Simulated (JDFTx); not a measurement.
# Geometry relaxation of Bi2S2O (part 1 of 4)

- system: Bi2S2O (P4/nmm, 10 atoms in the cell)
- method: Kohn-Sham DFT of a periodic cell, PBEsol, PseudoDojo-SR-PBEsol-0.4.1-standard, no spin polarisation (JDFTx 1.7.0 (patched build))

The structure derives from a Materials Project entry.

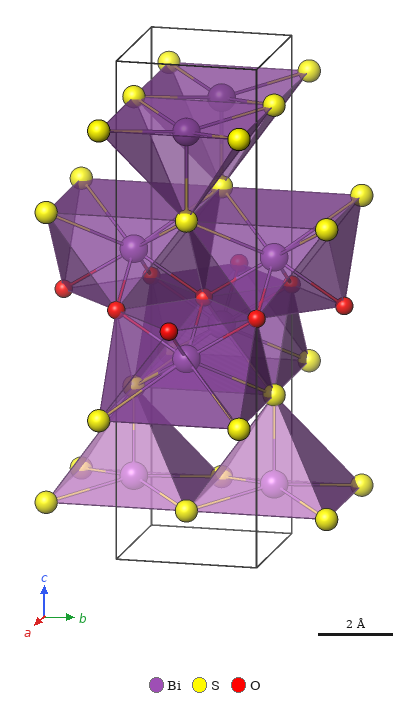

*The starting structure (polyhedral view of the cell of the calculation, seen slightly off an axis; polyhedra are completed across the faces of the cell). An atom can appear more than once, as a periodic image.*

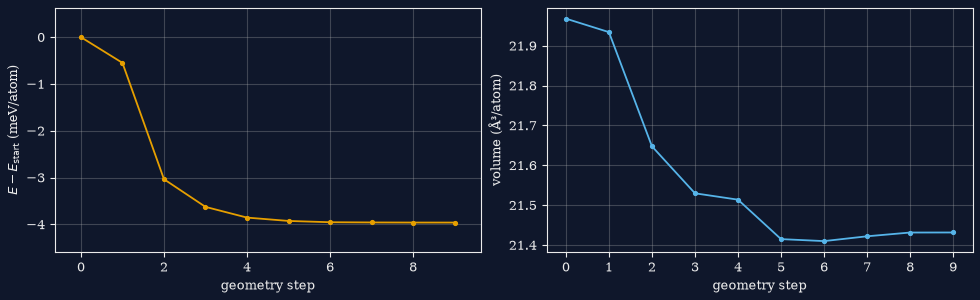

*Progress of the relaxation, step by step (steps are counted from 0).*

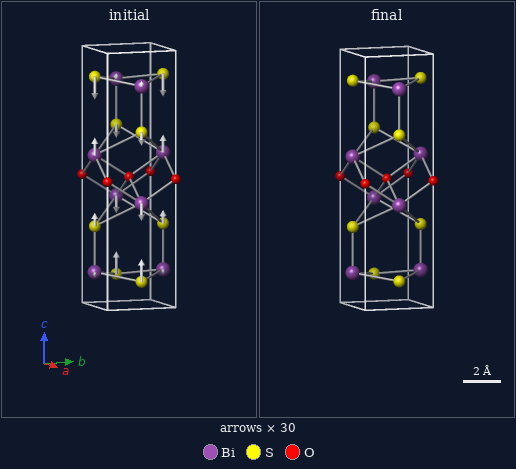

*Before (left) and after (right) the relaxation, at one scale (ball-and-stick view of the cell of the calculation, seen slightly off an axis). The white arrows give the displacements (without the part carried along by the change of the cell), magnified 30 times.*

The largest moves relative to the cell, 0.042 Å, are those of S7 and S8. Largest moves by element: S 0.042 Å, Bi 0.032 Å. O stays in place. The drawn cell changes as follows: a = b 3.954 → 3.933 Å (−0.5 %), c 14.051 → 13.854 Å (−1.4 %); the volume changes by −2.4 %. Among the contacts that change: Bi1–S5 3.119 → 3.073 Å, Bi3–S7 2.823 → 2.801 Å. Among the angles that change: Bi2–S6–Bi2 127.4° → 129.7°, S8–Bi4–S8 164.1° → 166.3°, Bi4–S8–Bi4 164.1° → 166.3°. The space group stays P4/nmm (No. 129). Over 9 geometry steps the energy falls by 4.0 meV per atom. Largest force component: 0.26 eV/Å at the start, 0.0014 eV/Å at the end. (Atoms are counted from 1 in the order of the input.)

The input and output of the run follow.

### The input
```
lattice \
    7.4721686961     0.0000000000     0.0000000000 \
    0.0000000000     7.4721686961     0.0000000000 \
    0.0000000000     0.0000000000    26.5517472985
coords-type Cartesian
ion Bi     0.0000000000     3.7360843481    10.9102951099 1
ion Bi     3.7360843481     0.0000000000    15.6414521885 1
ion Bi     3.7360843481     0.0000000000     3.5447689851 1
ion Bi     0.0000000000     3.7360843481    23.0069783133 1
ion S      3.7360843481     0.0000000000     8.2977523966 1
ion S      0.0000000000     3.7360843481    18.2539949019 1
ion S      0.0000000000     3.7360843481     2.8061636305 1
ion S      3.7360843481     0.0000000000    23.7455836679 1
ion O      3.7360843481     3.7360843481    13.2758736492 1
ion O      0.0000000000     0.0000000000    13.2758736492 1

ion-species pseudo/Bi.upf
ion-species pseudo/S.upf
ion-species pseudo/O.upf
elec-cutoff 42 336
elec-ex-corr gga-PBEsol
kpoint-folding 3 3 1
elec-smearing Fermi 0.0018374661
elec-n-bands 60
electronic-SCF nIterations 100 energyDiffThreshold 1e-09
electronic-minimize nIterations 30 energyDiffThreshold 1e-7
forces-output-coords Cartesian
lattice-minimize nIterations 40 energyDiffThreshold 1e-6

dump-name run.$VAR
dump End Ecomponents EigStats BandEigs Kpoints Forces Stress
```

Command:
```bash
jdftx -c 2 -i Bi2S2O.in -o Bi2S2O.out
```

### The program's output
```
*************** JDFTx 1.7.0 (patched build) ***************

Input parsed successfully to the following command list (including defaults):
[... the input with its defaults ...]

---------- Setting up symmetries ----------

Found 16 point-group symmetries of the bravais lattice
Found 16 space-group symmetries with basis
Applied RMS atom displacement 4.06202e-11 bohrs to make symmetries exact.

---------- Initializing the Grid ----------
R =
[      7.47217            0            0  ]
[            0      7.47217            0  ]
[            0            0      26.5517  ]
unit cell volume = 1482.47
G =
[   0.840878          0          0  ]
[          0   0.840878          0  ]
[          0          0   0.236639  ]
Minimum fftbox size, Smin = [  64  64  220  ]
Chosen fftbox size, S = [  64  64  224  ]

---------- Initializing tighter grid for wavefunction operations ----------
R =
[      7.47217            0            0  ]
[            0      7.47217            0  ]
[            0            0      26.5517  ]
unit cell volume = 1482.47
G =
[   0.840878          0          0  ]
[          0   0.840878          0  ]
[          0          0   0.236639  ]
Minimum fftbox size, Smin = [  44  44  156  ]
Chosen fftbox size, S = [  48  48  160  ]

---------- Exchange Correlation functional ----------
Initalized PBEsol GGA exchange.
Initalized PBEsol GGA correlation.

---------- Setting up pseudopotentials ----------
Width of ionic core gaussian charges (only for fluid interactions / plotting) set to 0

Reading pseudopotential file 'pseudo/Bi.upf':
  'Bi' pseudopotential, 'PBESOL' functional
  Generated using ONCVPSP code by D. R. Hamann
  15 valence electrons, 3 orbitals, 6 projectors, 1001 radial grid points, with lMax = 2
    5D    l: 2   occupation: 10.0   eigenvalue: -0.994461
    6S    l: 0   occupation:  2.0   eigenvalue: -0.534159
    6P    l: 1   occupation:  3.0   eigenvalue: -0.168956
  Core radius for overlap checks: 2.37 bohrs.

Reading pseudopotential file 'pseudo/S.upf':
  'S' pseudopotential, 'PBESOL' functional
  Generated using ONCVPSP code by D. R. Hamann
  6 valence electrons, 2 orbitals, 6 projectors, 1001 radial grid points, with lMax = 2
    3S    l: 0   occupation:  2.0   eigenvalue: -0.631879
    3P    l: 1   occupation:  4.0   eigenvalue: -0.256451
  Core radius for overlap checks: 1.58 bohrs.

Reading pseudopotential file 'pseudo/O.upf':
  'O' pseudopotential, 'PBESOL' functional
  Generated using ONCVPSP code by D. R. Hamann
  6 valence electrons, 2 orbitals, 5 projectors, 936 radial grid points, with lMax = 2
    2S    l: 0   occupation:  2.0   eigenvalue: -0.874950
    2P    l: 1   occupation:  4.0   eigenvalue: -0.329796
  Core radius for overlap checks: 1.39 bohrs.

Initialized 3 species with 10 total atoms.

Folded 1 k-points by 3x3x1 to 9 k-points.

---------- Setting up k-points, bands, fillings ----------
Reduced to 3 k-points under symmetry.
Computing the number of bands and number of electrons
Calculating initial fillings.
nElectrons:  96.000000   nBands: 60   nStates: 3

----- Setting up reduced wavefunction bases (one per k-point) -----
average nbasis = 19280.111 , ideal nbasis = 19273.224

---------- Setting up ewald sum ----------
Optimum gaussian width for ewald sums = 3.099123 bohr.
Real space sum over 847 unit cells with max indices [  5  5  3  ]
Reciprocal space sum over 3509 terms with max indices [  5  5  14  ]

---------- Allocating electronic variables ----------
Initializing wave functions:  linear combination of atomic orbitals
Bi pseudo-atom occupations:   s ( 2 )  p ( 3 )  d ( 10 )
S pseudo-atom occupations:   s ( 2 )  p ( 4 )
O pseudo-atom occupations:   s ( 2 )  p ( 4 )
	FillingsUpdate:  mu: +0.480112440  nElectrons: 96.000000
LCAOMinimize: Iter:   0  F: -357.5911193223023474  |grad|_K:  1.754e-02  alpha:  1.000e+00
	FillingsUpdate:  mu: +0.462148044  nElectrons: 96.000000
LCAOMinimize: Iter:   1  F: -357.6992491770913034  |grad|_K:  1.611e-02  alpha:  3.215e-02  linmin: -2.910e-01  cgtest:  9.590e-01
LCAOMinimize: Encountered beta<0, resetting CG.
[... 19 lines of inner loops ...]
LCAOMinimize: Iter:  10  F: -358.1960111018382236  |grad|_K:  8.547e-06  alpha:  2.492e-01  linmin:  1.482e-04  cgtest:  4.589e-03
	FillingsUpdate:  mu: +0.356895025  nElectrons: 96.000000
LCAOMinimize: Iter:  11  F: -358.1960112142361936  |grad|_K:  7.320e-06  alpha:  2.757e-01  linmin:  5.581e-05  cgtest:  5.912e-06
LCAOMinimize: Converged (|Delta F|<1.000000e-06 for 2 iters).

--------- Lattice Minimization ---------

-------- Electronic minimization -----------
Will mix electronic density at each iteration.
	FillingsUpdate:  mu: +0.356895025  nElectrons: 96.000000
	FillingsUpdate:  mu: +0.339218146  nElectrons: 96.000000
SCF: Cycle:  0   F: -358.459189667293629   dF: -2.632e-01   |Residual|: 2.813e-01   |deigs|: 1.241e-02
	FillingsUpdate:  mu: +0.329064252  nElectrons: 96.000000
SCF: Cycle:  1   F: -358.520723367421112   dF: -6.153e-02   |Residual|: 7.803e-02   |deigs|: 1.455e-02
	FillingsUpdate:  mu: +0.330156890  nElectrons: 96.000000
SCF: Cycle:  2   F: -358.542629584428141   dF: -2.191e-02   |Residual|: 4.664e-02   |deigs|: 5.159e-03
	FillingsUpdate:  mu: +0.330175888  nElectrons: 96.000000
SCF: Cycle:  3   F: -358.544125007857872   dF: -1.495e-03   |Residual|: 1.370e-02   |deigs|: 1.997e-03
	FillingsUpdate:  mu: +0.331292498  nElectrons: 96.000000
SCF: Cycle:  4   F: -358.545234143466075   dF: -1.109e-03   |Residual|: 4.426e-03   |deigs|: 1.414e-03
	FillingsUpdate:  mu: +0.331851561  nElectrons: 96.000000
SCF: Cycle:  5   F: -358.545470123315113   dF: -2.360e-04   |Residual|: 2.276e-03   |deigs|: 7.847e-04
	FillingsUpdate:  mu: +0.332203616  nElectrons: 96.000000
SCF: Cycle:  6   F: -358.545510458822264   dF: -4.034e-05   |Residual|: 7.455e-04   |deigs|: 3.543e-04
	FillingsUpdate:  mu: +0.332277980  nElectrons: 96.000000
SCF: Cycle:  7   F: -358.545514869287445   dF: -4.410e-06   |Residual|: 2.519e-04   |deigs|: 1.071e-04
	FillingsUpdate:  mu: +0.332294391  nElectrons: 96.000000
SCF: Cycle:  8   F: -358.545515749130573   dF: -8.798e-07   |Residual|: 1.138e-04   |deigs|: 2.469e-05
	FillingsUpdate:  mu: +0.332298483  nElectrons: 96.000000
SCF: Cycle:  9   F: -358.545516104038313   dF: -3.549e-07   |Residual|: 5.874e-05   |deigs|: 1.378e-05
	FillingsUpdate:  mu: +0.332295948  nElectrons: 96.000000
SCF: Cycle: 10   F: -358.545516275316629   dF: -1.713e-07   |Residual|: 3.574e-05   |deigs|: 6.654e-06
	FillingsUpdate:  mu: +0.332294349  nElectrons: 96.000000
SCF: Cycle: 11   F: -358.545516363767319   dF: -8.845e-08   |Residual|: 2.242e-05   |deigs|: 4.869e-06
	FillingsUpdate:  mu: +0.332293917  nElectrons: 96.000000
SCF: Cycle: 12   F: -358.545516425472499   dF: -6.171e-08   |Residual|: 6.066e-06   |deigs|: 2.465e-06
	FillingsUpdate:  mu: +0.332293684  nElectrons: 96.000000
SCF: Cycle: 13   F: -358.545516444148006   dF: -1.868e-08   |Residual|: 4.612e-06   |deigs|: 1.777e-06
	FillingsUpdate:  mu: +0.332293595  nElectrons: 96.000000
SCF: Cycle: 14   F: -358.545516456922883   dF: -1.277e-08   |Residual|: 5.027e-06   |deigs|: 2.169e-06
	FillingsUpdate:  mu: +0.332293550  nElectrons: 96.000000
SCF: Cycle: 15   F: -358.545516460858153   dF: -3.935e-09   |Residual|: 5.750e-06   |deigs|: 9.283e-07
	FillingsUpdate:  mu: +0.332293614  nElectrons: 96.000000
SCF: Cycle: 16   F: -358.545516464020238   dF: -3.162e-09   |Residual|: 9.148e-06   |deigs|: 1.204e-06
	FillingsUpdate:  mu: +0.332293550  nElectrons: 96.000000
SCF: Cycle: 17   F: -358.545516464783418   dF: -7.632e-10   |Residual|: 8.090e-06   |deigs|: 1.581e-06
	FillingsUpdate:  mu: +0.332293444  nElectrons: 96.000000
SCF: Cycle: 18   F: -358.545516465395963   dF: -6.125e-10   |Residual|: 6.847e-06   |deigs|: 2.993e-06
SCF: Converged (|Delta E|<1.000000e-09 for 2 iters).

Setting wave functions to eigenvectors of Hamiltonian
# Lattice vectors:
R =
[      7.47217            0            0  ]
[            0      7.47217            0  ]
[            0            0      26.5517  ]
unit cell volume = 1482.47

# Strain tensor in Cartesian coordinates:
[            0            0            0  ]
[            0            0            0  ]
[            0            0            0  ]

# Stress tensor in Cartesian coordinates [Eh/a0^3]:
[  5.33783e-05            0            0  ]
[            0  5.33783e-05            0  ]
[            0            0  2.84329e-05  ]

# Ionic positions in cartesian coordinates:
ion Bi   0.000000000025000   3.736084348075000  10.910295109909997 1
ion Bi   3.736084348075000   0.000000000025000  15.641452188510000 1
ion Bi   3.736084348075000   0.000000000025000   3.544768985109999 1
ion Bi   0.000000000025000   3.736084348075000  23.006978313310000 1
ion S   3.736084348075000   0.000000000025000   8.297752396560000 1
ion S   0.000000000025000   3.736084348075000  18.253994901860001 1
ion S   0.000000000025000   3.736084348075000   2.806163630510000 1
ion S   3.736084348075000   0.000000000025000  23.745583667909997 1
ion O   3.736084348075000   3.736084348075000  13.275873649210000 1
ion O   0.000000000025000   0.000000000025000  13.275873649210000 1

# Forces in Cartesian coordinates:
force Bi   0.000000000000000   0.000000000000000  -0.005036921157871 1
force Bi   0.000000000000000   0.000000000000000   0.005036921157871 1
force Bi  -0.000000000000000   0.000000000000000  -0.002488373693385 1
force Bi   0.000000000000000   0.000000000000000   0.002488373693385 1
force S   0.000000000000000   0.000000000000000   0.003756098700357 1
force S   0.000000000000000   0.000000000000000  -0.003756098700357 1
force S   0.000000000000000   0.000000000000000   0.002378023094782 1
force S   0.000000000000000   0.000000000000000  -0.002378023094782 1
force O  -0.000000000000000  -0.000000000000000  -0.000000000000000 1
force O  -0.000000000000000  -0.000000000000000   0.000000000000000 1

# Energy components:
   Eewald =     -241.8171647563781335
       EH =      112.3391932519896841
     Eloc =     -302.5916357127641163
      Enl =      -60.3628412843612381
      Exc =     -106.7134093041788532
 Exc_core =       46.3012791645147530
       KE =      194.2990621761734928
-------------------------------------
     Etot =     -358.5455164650044253
       TS =        0.0000000003915534
-------------------------------------
        F =     -358.5455164653959628

LatticeMinimize: Iter:   0  F: -358.545516465395963  |grad|_K:  1.458e-02

#--- Lowdin population analysis ---
# oxidation-state Bi +1.225 +1.225 +0.772 +0.772
# oxidation-state S -0.528 -0.528 -0.496 -0.496
# oxidation-state O -0.770 -0.770

-------- Electronic minimization -----------
Will mix electronic density at each iteration.
	FillingsUpdate:  mu: +0.332293444  nElectrons: 96.000000
	FillingsUpdate:  mu: +0.334339075  nElectrons: 96.000000
SCF: Cycle:  0   F: -358.545397907314396   dF: +2.949e-04   |Residual|: 4.197e-03   |deigs|: 6.719e-06
	FillingsUpdate:  mu: +0.333936455  nElectrons: 96.000000
SCF: Cycle:  1   F: -358.545638253725997   dF: -2.403e-04   |Residual|: 2.267e-03   |deigs|: 4.641e-04
	FillingsUpdate:  mu: +0.333873472  nElectrons: 96.000000
SCF: Cycle:  2   F: -358.545673000567831   dF: -3.475e-05   |Residual|: 8.357e-04   |deigs|: 1.677e-04
	FillingsUpdate:  mu: +0.333655874  nElectrons: 96.000000
SCF: Cycle:  3   F: -358.545712269136743   dF: -3.927e-05   |Residual|: 5.616e-04   |deigs|: 2.882e-04
	FillingsUpdate:  mu: +0.333536024  nElectrons: 96.000000
SCF: Cycle:  4   F: -358.545717921418316   dF: -5.652e-06   |Residual|: 2.840e-04   |deigs|: 1.500e-04
	FillingsUpdate:  mu: +0.333503693  nElectrons: 96.000000
SCF: Cycle:  5   F: -358.545718324778363   dF: -4.034e-07   |Residual|: 1.403e-04   |deigs|: 4.165e-05
	FillingsUpdate:  mu: +0.333493304  nElectrons: 96.000000
SCF: Cycle:  6   F: -358.545718354164421   dF: -2.939e-08   |Residual|: 3.743e-05   |deigs|: 3.412e-05
	FillingsUpdate:  mu: +0.333493503  nElectrons: 96.000000
SCF: Cycle:  7   F: -358.545718358128568   dF: -3.964e-09   |Residual|: 1.617e-05   |deigs|: 6.678e-05
	FillingsUpdate:  mu: +0.333493666  nElectrons: 96.000000
SCF: Cycle:  8   F: -358.545718359350531   dF: -1.222e-09   |Residual|: 5.167e-06   |deigs|: 1.210e-04
	FillingsUpdate:  mu: +0.333493843  nElectrons: 96.000000
SCF: Cycle:  9   F: -358.545718359776004   dF: -4.255e-10   |Residual|: 2.143e-06   |deigs|: 1.640e-04
	FillingsUpdate:  mu: +0.333493902  nElectrons: 96.000000
SCF: Cycle: 10   F: -358.545718359965633   dF: -1.896e-10   |Residual|: 9.846e-07   |deigs|: 1.013e-03
SCF: Converged (|Delta E|<1.000000e-09 for 2 iters).

Setting wave functions to eigenvectors of Hamiltonian
# Lattice vectors:
R =
[      7.46762            0            0  ]
[            0      7.46762            0  ]
[            0            0      26.5431  ]
unit cell volume = 1480.19

# Strain tensor in Cartesian coordinates:
[  -0.00060864            0            0  ]
[            0  -0.00060864            0  ]
[            0            0 -0.000324202  ]

# Stress tensor in Cartesian coordinates [Eh/a0^3]:
[  4.91698e-05            0            0  ]
[            0  4.91698e-05            0  ]
[            0            0  3.07101e-05  ]

# Ionic positions in cartesian coordinates:
ion Bi   0.000000000024985   3.733810419444740  10.901722679311911 1
ion Bi   3.733810419444740   0.000000000024985  15.641416482408983 1
ion Bi   3.733810419444740   0.000000000024985   3.541132196007755 1
ion Bi   0.000000000024985   3.733810419444740  23.002006965713139 1
ion S   3.733810419444740   0.000000000024985   8.298817127376624 1
ion S   0.000000000024985   3.733810419444740  18.244322034344272 1
ion S   0.000000000024985   3.733810419444740   2.807631118030320 1
ion S   3.733810419444740   0.000000000024985  23.735508043690572 1
ion O   3.733810419444740   3.733810419444740  13.271569580860447 1
ion O   0.000000000024985   0.000000000024985  13.271569580860447 1

# Forces in Cartesian coordinates:
force Bi   0.000000000000000   0.000000000000000  -0.004442205710893 1
force Bi   0.000000000000000   0.000000000000000   0.004442205710891 1
force Bi  -0.000000000000000  -0.000000000000000  -0.001858551024476 1
force Bi  -0.000000000000000  -0.000000000000000   0.001858551024475 1
force S   0.000000000000000   0.000000000000000   0.003064211002409 1
force S   0.000000000000000   0.000000000000000  -0.003064211002409 1
force S   0.000000000000000   0.000000000000000   0.002238523629214 1
force S   0.000000000000000   0.000000000000000  -0.002238523629214 1
force O   0.000000000000000   0.000000000000000   0.000000000000000 1
force O   0.000000000000000   0.000000000000000  -0.000000000000000 1

# Energy components:
   Eewald =     -242.0595991265795135
       EH =      112.1811393461587727
     Eloc =     -302.1946002064844379
      Enl =      -60.3618886925152225
      Exc =     -106.7162116085361561
 Exc_core =       46.3012792389566101
       KE =      194.3041626893991918
-------------------------------------
     Etot =     -358.5457183596007553
       TS =        0.0000000003648844
-------------------------------------
        F =     -358.5457183599656332

LatticeMinimize: Iter:   1  F: -358.545718359965633  |grad|_K:  1.314e-02  alpha:  1.000e+00  linmin: -1.664e-01

#--- Lowdin population analysis ---
# oxidation-state Bi +1.224 +1.224 +0.771 +0.771
# oxidation-state S -0.527 -0.527 -0.495 -0.495
# oxidation-state O -0.770 -0.770
```

Timing: the PBEsol cell relaxation behind this (10 atoms in its input) took 5.1 min of wall time on 2 threads of AMD EPYC 9R45 (Zen 5). The host was shared with other jobs, which can slow a run.
